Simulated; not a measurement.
```xyz
4
Lattice="4.0267 0.0000 0.0000 -2.0134 3.4872 0.0000 0.0000 0.0000 36.7194" Properties=species:S:1:pos:R:3 pbc="T T T"
Se    0.0000    0.0000   15.6663
In    2.0134    1.1624   16.9618
In    2.0134    1.1624   19.7565
Se    0.0000    0.0000   21.0520
```

Theory: DFT r2SCAN, scalar-relativistic, plane waves, PAW.

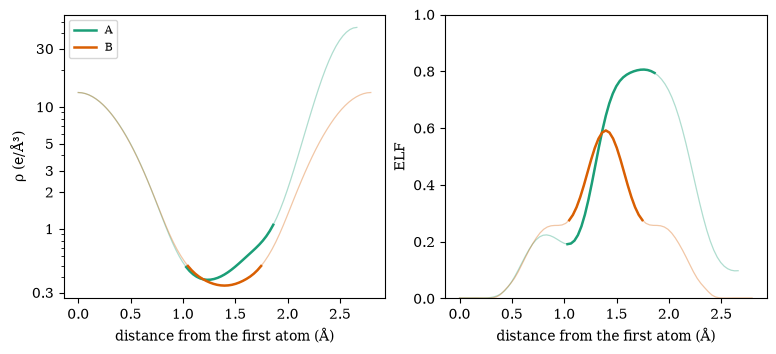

InSe (slab). Valence charge density (pseudo) and electron localisation function along straight lines between neighbouring atoms. Thin, pale parts lie inside the atomic spheres.

The density is the valence pseudo-density of a PAW calculation; it isn't the true density close to the nuclei.

Question: Which curve belongs to which contact (In–In and In–Se)? The first atom named is at distance zero.

Answer: Curve A: In–Se (2.66 Å): the density is about 0.4 e/Å³ at the midpoint; the ELF is about 0.55 at the midpoint. Curve B: In–In (2.79 Å): ρ is about 0.34 e/Å³ halfway; the ELF reaches about 0.60 near the midpoint.

The run behind this (4 atoms in its input) took 67 s (wall time) on 2 threads of AMD EPYC 7R43 (Zen 3). Command: `dft run input.yaml --threads 2 --pin off --max-ram 5120MiB --backend cpu --events-out ev --progress --plain --runs-dir out`. The host was shared, and the program was a development build.
